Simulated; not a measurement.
Run report: EuAgAs, single-point calculation (part 2 of 2)

The same run, continued: EuAgAs (P6₃/mmc, 18 atoms in the cell); DFT PBE, scalar-relativistic, plane waves, PAW, spin-polarised; cutoff 420 eV, 3×3×3 k-mesh, Gaussian smearing of 0.05 eV, collinear spins. The structure derives from an entry of the Crystallography Open Database. It belongs to a series of runs on one base structure; here: the perfect crystal in a cell of 18 atoms.

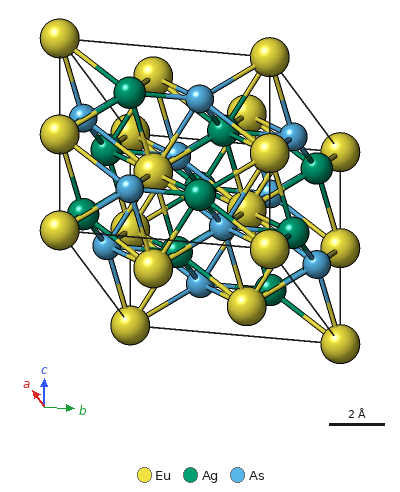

Fig. 1: The structure (ball-and-stick view of the cell of the calculation, seen at an oblique angle). An atom can appear more than once, as a periodic image.

Output, continued:
```
  k-point 2 ↑: bands = ["-79.7348", "-79.7348", "-79.7348", "-79.7348", "-79.7348", "-79.7348", "-43.2195", "-43.2195", "-43.2194", "-43.2194", "-43.2193", "-43.2193", "-43.2193", "-43.2193", "-43.2192", "-43.2192", "-43.2192", "-43.2192", "-43.1996", "-43.1996", "-43.1995", "-43.1995", "-43.1995", "-43.1995", "-28.3842", "-28.3826", "-28.3822", "-28.3759", "-28.3746", "-28.3743", "-22.4978", "-22.4977", "-22.4977", "-22.4976", "-22.4974", "-22.4974", "-22.4974", "-22.4973", "-22.4973", "-22.4973",
      "-22.4972", "-22.4972", "-22.4470", "-22.4470", "-22.4470", "-22.4470", "-22.4470", "-22.4470", "-22.4469", "-22.4469", "-22.4469", "-22.4468", "-22.4468", "-22.4468", "-22.4310", "-22.4309", "-22.4307", "-22.4307", "-22.4307", "-22.4307", "-7.3506", "-7.3286", "-7.3237", "-7.2406", "-7.2205", "-7.1956", "-7.1799", "-7.1736", "-7.1730", "-7.1687", "-7.1479", "-7.1462", "-7.1436", "-7.1426", "-7.1247", "-7.1217", "-7.1167", "-7.1155", "1.6991", "2.0817",
      "2.1181", "2.1247", "2.1553", "2.2747", "6.9875", "7.0340", "7.0515", "7.0936", "7.1542", "7.2351", "7.3061", "7.4564", "7.4805", "7.5114", "7.5402", "7.5822", "7.6197", "7.6428", "7.6636", "7.6641", "7.6658", "7.7112", "7.7481", "7.7627", "7.8115", "7.8229", "7.8283", "7.8559", "7.8850", "7.8899", "7.9055", "8.0776", "8.1898", "8.2333", "8.4740", "8.9166", "9.0747", "9.0771", "9.2635", "9.9970",
      "10.2288", "10.3052", "10.3854", "10.4433", "10.5426", "10.5670", "11.0181", "11.0275", "11.2931", "11.3566", "11.5112", "11.5792", "12.6560", "12.6784", "12.6809", "12.6943", "12.7033", "12.7040", "12.7109", "12.7157", "12.7225", "12.7260", "12.7269", "12.7295", "12.7372", "12.7489", "12.7493", "12.7496", "12.7511", "12.7544", "12.7555", "12.7578", "12.7582", "12.7606", "12.7759", "12.7777", "12.7783", "12.7848", "12.7856", "12.7877",
      "12.7904", "12.7935", "12.7942", "12.7962", "12.7972", "12.7974", "12.7988", "12.8041", "12.8080", "12.8303", "12.8421", "12.8508", "12.8802", "12.9745", "13.3920", "13.4081", "13.5040", "13.8680", "13.9861", "14.0363", "14.6202", "14.6324", "14.9104", "15.0232", "15.2125", "15.2979", "15.3652", "15.7298", "15.7647", "15.7918", "15.8388", "16.1837", "16.1873", "16.2726", "16.4479", "16.4908", "16.5584", "16.5995", "16.8142", "16.8456",
      "16.8592", "16.8870", "17.1968", "17.2489", "17.9103", "18.0337", "18.0752", "18.1807", "18.3134", "18.4981", "18.6091"]
  k-point 5 ↓: bands = ["-79.7381", "-79.7381", "-79.7381", "-79.7381", "-79.7381", "-79.7381", "-43.2245", "-43.2245", "-43.2245", "-43.2245", "-43.2245", "-43.2245", "-43.2243", "-43.2243", "-43.2243", "-43.2243", "-43.2243", "-43.2243", "-43.1995", "-43.1995", "-43.1995", "-43.1994", "-43.1994", "-43.1994", "-25.2981", "-25.2981", "-25.2981", "-25.2928", "-25.2928", "-25.2928", "-22.5068", "-22.5068", "-22.5068", "-22.5067", "-22.5067", "-22.5067", "-22.5064", "-22.5064", "-22.5064", "-22.5064",
      "-22.5064", "-22.5064", "-22.4576", "-22.4576", "-22.4576", "-22.4575", "-22.4575", "-22.4575", "-22.4575", "-22.4575", "-22.4575", "-22.4573", "-22.4573", "-22.4573", "-22.4411", "-22.4411", "-22.4411", "-22.4411", "-22.4411", "-22.4411", "-5.0111", "-5.0111", "-5.0111", "-4.9468", "-4.9468", "-4.9468", "-4.9095", "-4.9095", "-4.9095", "-4.8636", "-4.8636", "-4.8636", "-4.8510", "-4.8510", "-4.8510", "-4.8346", "-4.8346", "-4.8346", "2.0372", "2.0372",
      "2.0372", "2.1098", "2.1098", "2.1098", "7.1192", "7.1192", "7.1192", "7.2487", "7.2487", "7.2487", "7.3767", "7.3767", "7.3767", "7.4187", "7.4187", "7.4187", "7.5717", "7.5717", "7.5717", "7.6479", "7.6479", "7.6479", "7.8362", "7.8362", "7.8362", "7.8819", "7.8819", "7.8819", "8.0167", "8.0167", "8.0167", "8.1440", "8.1440", "8.1440", "9.2179", "9.2179", "9.2179", "9.4781", "9.4781", "9.4781",
      "10.9118", "10.9118", "10.9118", "10.9588", "10.9588", "10.9588", "11.1795", "11.1795", "11.1795", "11.5177", "11.5177", "11.5177", "13.6095", "13.6095", "13.6095", "13.8822", "13.8822", "13.8822", "14.7702", "14.7702", "14.7702", "15.2108", "15.2108", "15.2108", "16.2506", "16.2506", "16.2506", "16.3713", "16.3713", "16.3713", "16.6443", "16.6443", "16.6443", "16.8308", "16.8308", "16.8308", "17.2194", "17.2194", "17.2194", "17.2671",
      "17.2671", "17.2671", "17.3656", "17.3656", "17.3656", "17.3738", "17.3738", "17.3738", "17.4306", "17.4306", "17.4306", "17.4388", "17.4388", "17.4388", "17.4641", "17.4641", "17.4641", "17.4737", "17.4737", "17.4737", "17.4967", "17.4967", "17.4967", "17.5014", "17.5014", "17.5014", "17.5511", "17.5511", "17.5511", "17.6286", "17.6286", "17.6286", "17.6819", "17.6819", "17.6819", "17.9715", "17.9715", "17.9715", "18.0456", "18.0456",
      "18.0456", "18.3910", "18.3910", "18.3910", "18.7079", "18.7079", "18.7079", "19.0368", "19.0368", "19.0368", "19.6240"]
--- Löwdin populations: 18 sites ---
  site symbol       q [e]    m [muB]
     0     Eu     16.9619     7.0660
     1     Eu     16.9619     7.0660
     2     Eu     16.9619     7.0660
     3     Eu     16.9619     7.0660
     4     Eu     16.9619     7.0660
     5     Eu     16.9619     7.0660
     6     Ag     18.3700     0.0043
     7     Ag     18.3700     0.0043
     8     Ag     18.3700     0.0043
     9     Ag     18.3700     0.0043
    10     Ag     18.3700     0.0043
    11     Ag     18.3700     0.0043
    12     As     15.5344    -0.0990
    13     As     15.5344    -0.0990
    14     As     15.5344    -0.0990
    15     As     15.5344    -0.0990
    16     As     15.5344    -0.0990
    17     As     15.5344    -0.0990
  spilling = 0.002620 (of n_electrons = 306.000000)
```

File populations.tsv:
```
# site	symbol	l	j	q_up	q_dn
# orbitals = lowdin
# n_electrons = 306.000000
# spilling = 0.002620
# projection_atom_Eu: [Kr 4d10] 4f7 5s2 5p6 5d0 6s2
0	Eu	0_5S	-	0.980643	0.983814
0	Eu	0_6S	-	0.240511	0.209333
0	Eu	1_5P	-	2.993048	2.988884
0	Eu	2_5D	-	0.944765	0.737310
0	Eu	3_4F	-	6.854980	0.028656
1	Eu	0_5S	-	0.980643	0.983814
1	Eu	0_6S	-	0.240511	0.209333
1	Eu	1_5P	-	2.993048	2.988884
1	Eu	2_5D	-	0.944765	0.737310
1	Eu	3_4F	-	6.854980	0.028656
2	Eu	0_5S	-	0.980643	0.983814
2	Eu	0_6S	-	0.240511	0.209333
2	Eu	1_5P	-	2.993048	2.988884
2	Eu	2_5D	-	0.944765	0.737310
2	Eu	3_4F	-	6.854980	0.028656
3	Eu	0_5S	-	0.980643	0.983814
3	Eu	0_6S	-	0.240511	0.209333
3	Eu	1_5P	-	2.993048	2.988884
3	Eu	2_5D	-	0.944765	0.737310
3	Eu	3_4F	-	6.854980	0.028656
4	Eu	0_5S	-	0.980643	0.983814
4	Eu	0_6S	-	0.240511	0.209333
4	Eu	1_5P	-	2.993048	2.988884
4	Eu	2_5D	-	0.944765	0.737310
4	Eu	3_4F	-	6.854980	0.028656
5	Eu	0_5S	-	0.980643	0.983814
5	Eu	0_6S	-	0.240511	0.209333
5	Eu	1_5P	-	2.993048	2.988884
5	Eu	2_5D	-	0.944765	0.737310
5	Eu	3_4F	-	6.854980	0.028656
6	Ag	0_4S	-	0.988523	0.988154
6	Ag	0_5S	-	0.327671	0.319864
6	Ag	1_4P	-	2.994846	2.994208
6	Ag	2_4D	-	4.876119	4.880654
7	Ag	0_4S	-	0.988523	0.988154
7	Ag	0_5S	-	0.327671	0.319864
7	Ag	1_4P	-	2.994846	2.994208
7	Ag	2_4D	-	4.876119	4.880654
8	Ag	0_4S	-	0.988523	0.988154
8	Ag	0_5S	-	0.327671	0.319864
8	Ag	1_4P	-	2.994846	2.994208
8	Ag	2_4D	-	4.876119	4.880654
9	Ag	0_4S	-	0.988523	0.988154
9	Ag	0_5S	-	0.327671	0.319864
9	Ag	1_4P	-	2.994846	2.994208
9	Ag	2_4D	-	4.876119	4.880654
10	Ag	0_4S	-	0.988523	0.988154
10	Ag	0_5S	-	0.327671	0.319864
10	Ag	1_4P	-	2.994846	2.994208
10	Ag	2_4D	-	4.876119	4.880654
11	Ag	0_4S	-	0.988523	0.988154
11	Ag	0_5S	-	0.327671	0.319864
11	Ag	1_4P	-	2.994846	2.994208
11	Ag	2_4D	-	4.876119	4.880654
12	As	0_4S	-	0.794488	0.797359
12	As	1_4P	-	1.923917	2.020125
12	As	2_3D	-	4.999309	4.999205
13	As	0_4S	-	0.794488	0.797359
13	As	1_4P	-	1.923917	2.020125
13	As	2_3D	-	4.999309	4.999205
14	As	0_4S	-	0.794488	0.797359
14	As	1_4P	-	1.923917	2.020125
14	As	2_3D	-	4.999309	4.999205
15	As	0_4S	-	0.794488	0.797359
15	As	1_4P	-	1.923917	2.020125
15	As	2_3D	-	4.999309	4.999205
16	As	0_4S	-	0.794488	0.797359
16	As	1_4P	-	1.923917	2.020125
16	As	2_3D	-	4.999309	4.999205
17	As	0_4S	-	0.794488	0.797359
17	As	1_4P	-	1.923917	2.020125
17	As	2_3D	-	4.999309	4.999205
```

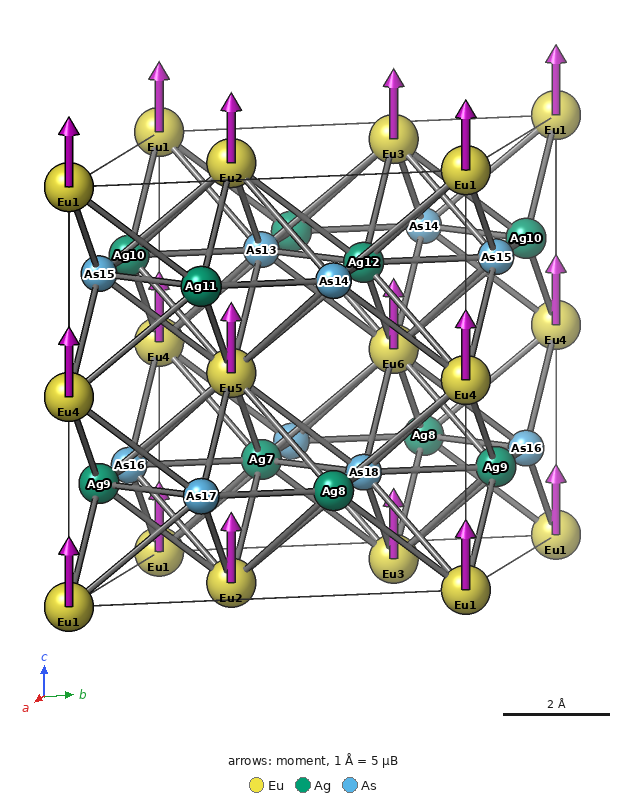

Fig. 2: Magnetic moments of the sites as pink arrows (ball-and-stick view of the cell of the calculation, seen slightly off an axis; atoms are numbered from 1 in the order of the input); small moments hardly show. The run is collinear, so the axis drawn is arbitrary. Site moments: all 6 Eu atoms (6.83 μB); all 6 As atoms (−0.05 μB). They are counted near the atoms and needn't add up to the moment of the cell.

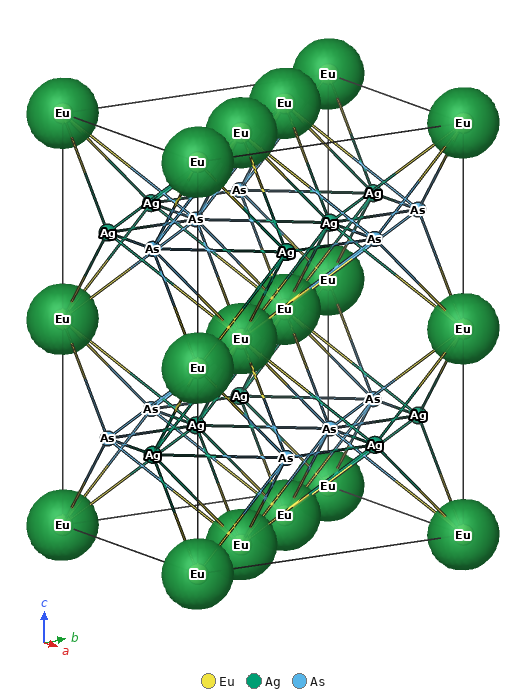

Fig. 3: Isosurface of the magnetisation density (up minus down) at +1 e/Å³ (green), seen slightly off an axis. Sticks mark near contacts. The outline is the calculation cell. The cell of the calculation (18 atoms) carries 41.9 μB net. The fields are those of the smooth PAW valence density.

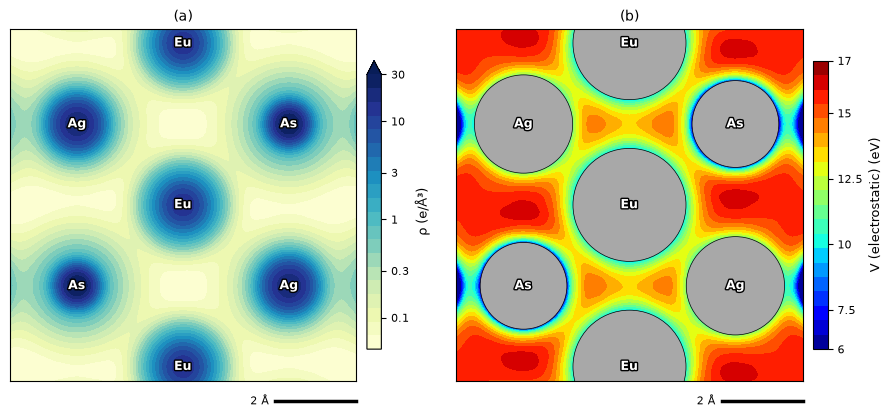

Fig. 4: (a) valence pseudo-density; (b) electrostatic potential energy of an electron on the (100) plane of the calculation cell. Grey discs, where drawn, cover atomic cores. Atoms in the plane: Eu, Ag and As. Eu–Ag (3.30 Å): the density is about 0.11 e/Å³ at the midpoint. Eu–As (3.30 Å): ρ at the midpoint is about 0.13 e/Å³. Away from the nuclei the density in this plane falls to 0.05 e/Å³ at its lowest. Outside the cores the potential energy rises away from the atoms and is highest about 1.9 Å from the nearest atoms; outside the discs it spans about 10 eV, and its zero is arbitrary.

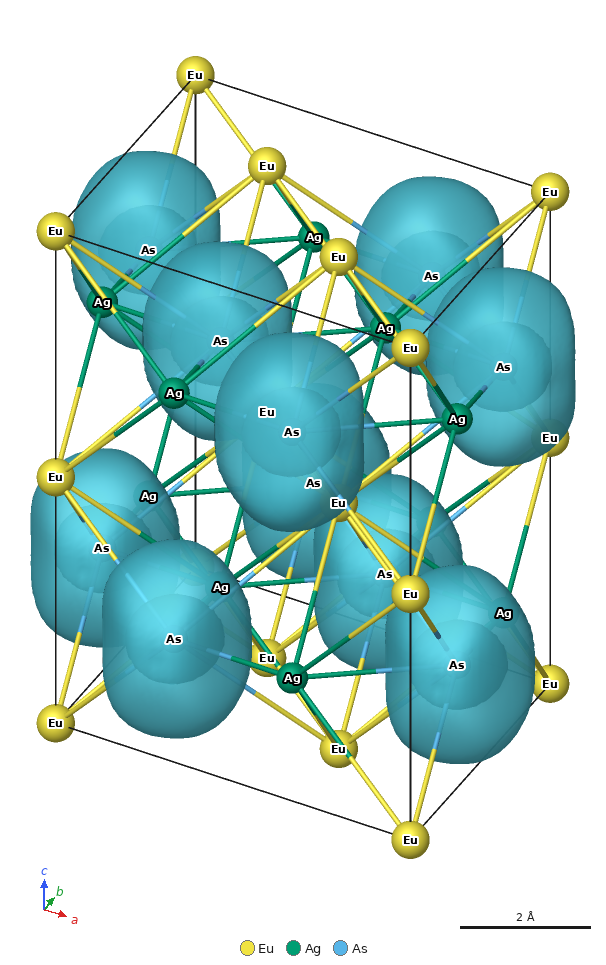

Fig. 5: Isosurface of the electron localisation function at 0.6 (cyan), seen slightly off an axis. Only the valence region is drawn (cores and ρ < 0.01 e/Å³ removed). Sticks mark near contacts. The outline is the calculation cell. Along the contacts the grid gives the following. Ag–As (2.62 Å): the ELF peaks at about 0.65 in the valence shell of As, 0.9 Å from its nucleus, and drops to about 0.20 between the two atoms. Eu–Ag (3.30 Å): the ELF is about 0.10 at the midpoint (no localised pair between them).

The run was set up as follows.

Input:
```yaml
crystal:
  lattice:
    - [0.0, -7.8744722714, 0.0]
    - [-6.8194930284, 3.9372361357, 0.0]
    - [0.0, 0.0, -8.0160021735]
  atoms:
    - { symbol: Eu, position: [0.0, 0.0, 1.0], spin: 7.52 }
    - { symbol: Eu, position: [0.6666666667, 0.3333333333, 1.0], spin: 7.52 }
    - { symbol: Eu, position: [0.3333333333, 0.6666666667, 1.0], spin: 7.52 }
    - { symbol: Eu, position: [0.0, 0.0, 0.5], spin: 7.52 }
    - { symbol: Eu, position: [0.6666666667, 0.3333333333, 0.5], spin: 7.52 }
    - { symbol: Eu, position: [0.3333333333, 0.6666666667, 0.5], spin: 7.52 }
    - { symbol: Ag, position: [0.3333333333, 0.3333333333, 0.25] }
    - { symbol: Ag, position: [0.0, 0.6666666667, 0.25] }
    - { symbol: Ag, position: [0.6666666667, 1.0, 0.25] }
    - { symbol: Ag, position: [0.3333333333, 0.0, 0.75] }
    - { symbol: Ag, position: [0.0, 0.3333333333, 0.75] }
    - { symbol: Ag, position: [0.6666666667, 0.6666666667, 0.75] }
    - { symbol: As, position: [0.3333333333, 0.3333333333, 0.75] }
    - { symbol: As, position: [0.0, 0.6666666667, 0.75] }
    - { symbol: As, position: [0.6666666667, 1.0, 0.75] }
    - { symbol: As, position: [0.3333333333, 0.0, 0.25] }
    - { symbol: As, position: [0.0, 0.3333333333, 0.25] }
    - { symbol: As, position: [0.6666666667, 0.6666666667, 0.25] }
basis:
  ecutwfc: 420
  xc_grid: 2
kpoints:
  mp_grid: { grid: [3, 3, 3], shift: [0.0, 0.0, 0.0] }
hamiltonian:
  xc: pbe
scf:
  occupations: { method: gaussian, width: 0.05 }
  lower_state_search: "off"
output:
  forces: true
  stress: true
  eigenvalues: true
  populations: true
  write_density: true
  write_potential: true
  elf: true
  volumetric_format: npy
magnetization:
  spin_polarized: true
```

Launched with:
```bash
dft run input.yaml --threads 8 --pin off --max-ram 14336MiB --backend cpu --events-out ev --progress --plain --runs-dir out
```

Summary:

- outcome: converged
- space group (tolerance 0.01 Å): P6₃/mmc (194)
- electrons treated: 306
- free energy: −127293.3300 eV
- Fermi energy: 13.006 eV
- gap on the k-point mesh: none (metallic)
- net moment of the cell: 41.93 μB
- integrated absolute moment: 42.81 μB
- pressure: 0.00 GPa
- largest force (length of the vector): under 0.001 eV/Å
- hardware: 8 threads of AMD EPYC (Zen 5), 32 GiB of memory available, shared host
- wall time: 8.6 s (CPU time 64 s)
- peak memory: 3.2 GiB

Remarks:

The electronic state found may not be the lowest one.
